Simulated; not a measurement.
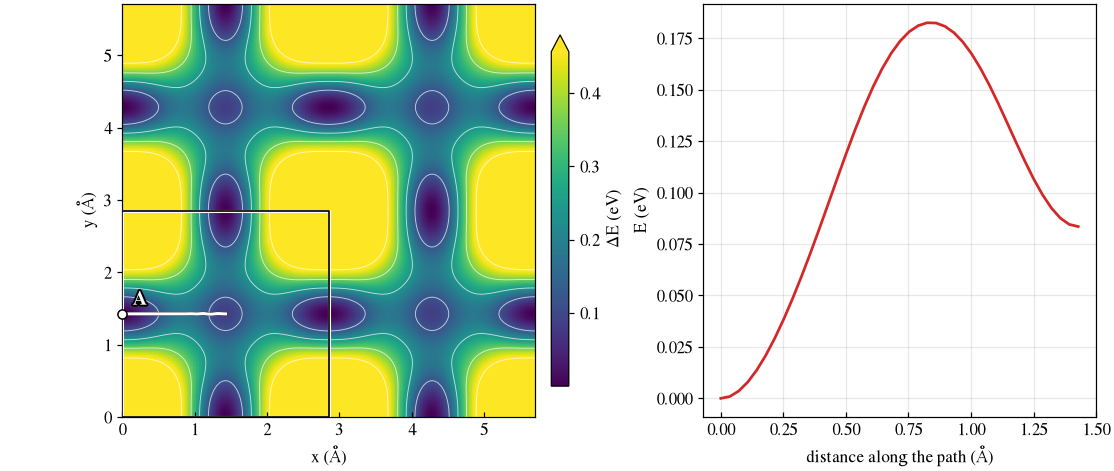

O on a W(100) slab cut from the Fm-3m phase, its upper half relaxed before the scan (12 atoms of substrate and one adsorbate in a 2 × 2 cell). O is moved over the surface cell; relaxed at each place: the height of the adsorbate's atoms; substrate rigid; the origin of the map has the adsorbate above W9. Places are given modulo a cell vector. The map is drawn in real space over the plane of the surface. The grid has 6 × 6 points; 10 points were computed and 26 follow by symmetry. Places are given in fractions of the 1 × 1 surface cell. Energies are in eV, from the lowest grid point. The runs have no spin polarisation; a magnetic state may lie lower. These are results of DFT PBE, scalar-relativistic, plane waves, PAW, not measurements. Settings: cutoff 420 eV, k-mesh 5×5×1, gaussian smearing 0.1 eV, no spin polarisation.

In the figure: a smooth colour map with a few white contour lines, a line along the lowest path, the outline of one cell of the 2 × 2 shown, one colour for all values above the top of the scale, the energy along the path at the right, the start A. Between grid points the surface is interpolated.

> Describe the path and its barrier.

The easiest path leads from the well at a bridge site between two W atoms, (0/6, 3/6) of the cell vectors to the well at a fourfold hollow over a second-layer W atom, (3/6, 3/6) of the cell vectors, about 0.083 eV higher. Its highest point lies about 0.18 eV above the bottom of the first well on the interpolated surface, at about (0.29, 0.50) of the cell vectors. Seen from the upper well the barrier is about 0.099 eV. This is the barrier on the constrained surface; relaxing the other coordinates would change it.

PAW datasets: the set soft_1.

Time and hardware: a run of the calculation behind this (13 atoms in its input) took 8.6 min on 4 threads of Intel Xeon Platinum 8259CL (Skylake/Cascade Lake). The command was `dft run input.yaml --threads 4 --pin off --max-ram 12288MiB --backend cpu --events-out ev --progress --plain --runs-dir out`. The host was shared, and the program was a development build.
